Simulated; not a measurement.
Re3B. A set of calculations on one system.

Space group Cmcm; not relaxed (largest force 0.4 eV/Å); the calculation finds a residual pressure of about 9 GPa at this fixed cell.

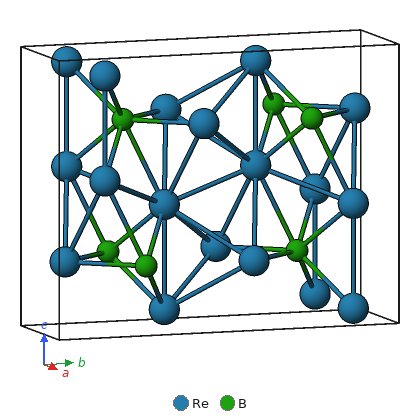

The conventional cell.

Input

```
crystal:
  lattice:
    - [1.445, -4.6565, 0.0]
    - [1.445, 4.6565, 0.0]
    - [0.0, 0.0, 7.258]
  atoms:
    - { symbol: Re, position: [0.5738, 0.4262, 0.25] }
    - { symbol: Re, position: [0.4262, 0.5738, 0.75] }
    - { symbol: Re, position: [0.8655, 0.1345, 0.062] }
    - { symbol: Re, position: [0.1345, 0.8655, 0.562] }
    - { symbol: Re, position: [0.1345, 0.8655, 0.938] }
    - { symbol: Re, position: [0.8655, 0.1345, 0.438] }
    - { symbol: B, position: [0.256, 0.744, 0.25] }
    - { symbol: B, position: [0.744, 0.256, 0.75] }
basis:
  ecutwfc: 500
  fft_grid_basis: typed
kpoints:
  mp_grid: { grid: [12, 12, 6] }
hamiltonian:
  xc: pbe
scf:
  occupations: { method: gaussian, width: 0.05 }
output:
  forces: true
  stress: true
  eigenvalues: true
  bader: true
  write_density: true
  volumetric_format: npy
  elf: true
```

Run with:

```sh
dft run input.yaml --threads 2 --pin off --max-ram 5120MiB --backend cpu --events-out ev --progress --plain --runs-dir out
```

The picture shows the conventional cell (a = 2.89 Å, b = 9.31 Å, c = 7.26 Å, α = 90.00°, β = 90.00°, γ = 90.00°).

These are results of DFT PBE, scalar-relativistic, plane waves, PAW, not measurements.

Core electrons are frozen (PAW), so the maps are meaningful between the atoms, not at the nuclei.

### 1. Bonding charge

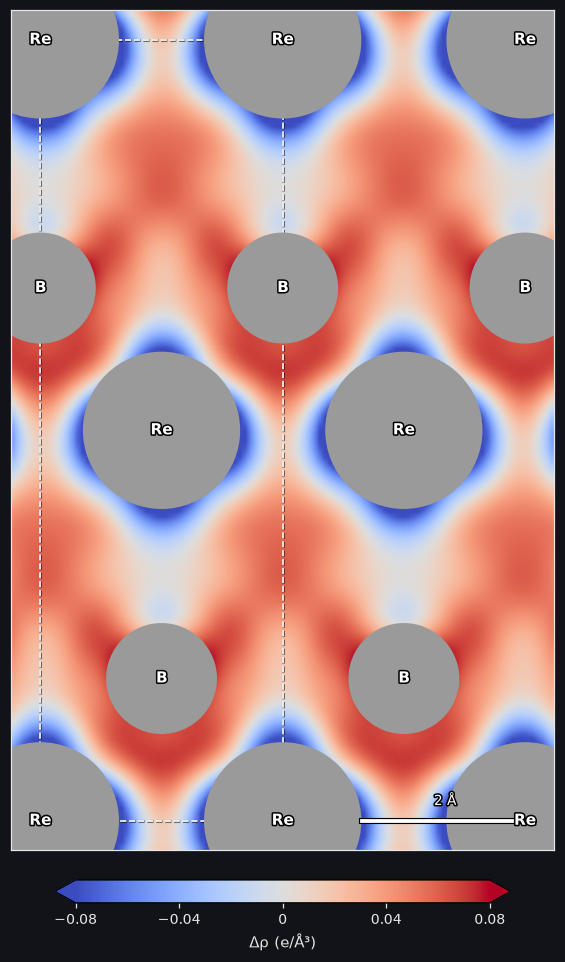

Density of the crystal less the sum of free-atom densities: a map on the (001) plane of the conventional cell, with grey discs over the atomic cores. Cores are masked to 0.9 Å (Re) and 0.7 Å (B).

Where does charge go when the atoms form this crystal?

B–Re (2.23 Å): Δρ is +0.04 e/Å³ at the midpoint (close to a masked core, so read it with care).
- Re–Re (2.66 Å): Δρ is +0.1 e/Å³ at the midpoint, where it peaks: a build-up of bond charge (this contact isn't in the plane drawn).
- Over the whole cell, outside the masked cores, the largest gain, 0.1 e/Å³, lies 1.3 Å from a rhenium nucleus, and the largest loss lies at the edge of the masked core of Re.
- In all about 0.22 e an atom is rearranged against the free atoms.
- Bader charges: Re +0.18 and B −0.54 e. Among metals such charges hang on how the charge between the atoms is shared out.

### 2. States by energy

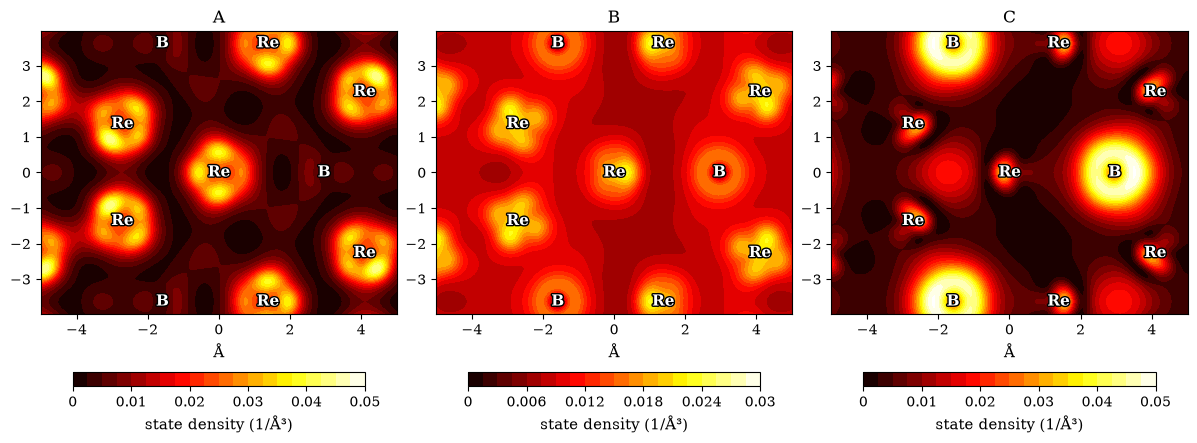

Re3B: densities of the states in three energy windows, on the (100) plane of the conventional cell.

Match the panels to the energy ranges (zero at the Fermi level): −12.3 to −8.2 eV, −8.2 to −4.1 eV and −1.2 to 0.0 eV.

Panel A: −1.2 to 0.0 eV, the filled states just under the Fermi level, mainly Re 5d (90 %).
Panel B: −8.2 to −4.1 eV, the middle third of the occupied valence band, mainly Re 5d (70 %), B 2p (15 %) and Re 6s (10 %).
Panel C: −12.3 to −8.2 eV, the lower third of the occupied valence band, mainly B 2s (35 %), Re 6s (30 %) and Re 5d (30 %).
The characters are Löwdin shares on a minimal set of atomic orbitals. At the bottom of an sp band the diffuse p orbitals of such a set take a share of s-like charge between the atoms, so the p share there is overstated.

### 3. Change of volume

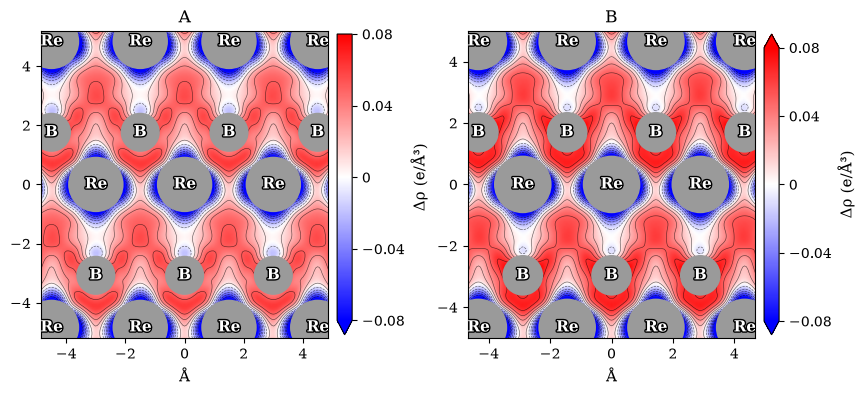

Re3B: deformation density on the (001) plane of the conventional cell at two volumes, with the same fractional coordinates and one colour scale. Grey discs cover the cores.

How do the two volumes compare, and how does the bonding charge respond?

A is the larger cell: A has 112 % of the volume of B.
- The pressure is 9 GPa in B and −27 GPa in A.
- The rearranged charge is 0.22 e an atom in B and 0.22 e in A.
- The scaled cell isn't relaxed: forces reach 0.5 eV/Å.

### 4. Putting it together

The two pressures give a mean stiffness −ΔP/Δln V of about 322 GPa over this range, with the atoms held at their fractional positions.

Time and hardware: 3 timed runs behind this (inputs of 8 atoms) needed 47 to 86 s of wall time each, on 2 threads of Arm Neoverse V1. The hosts were shared, and the program was a development build.
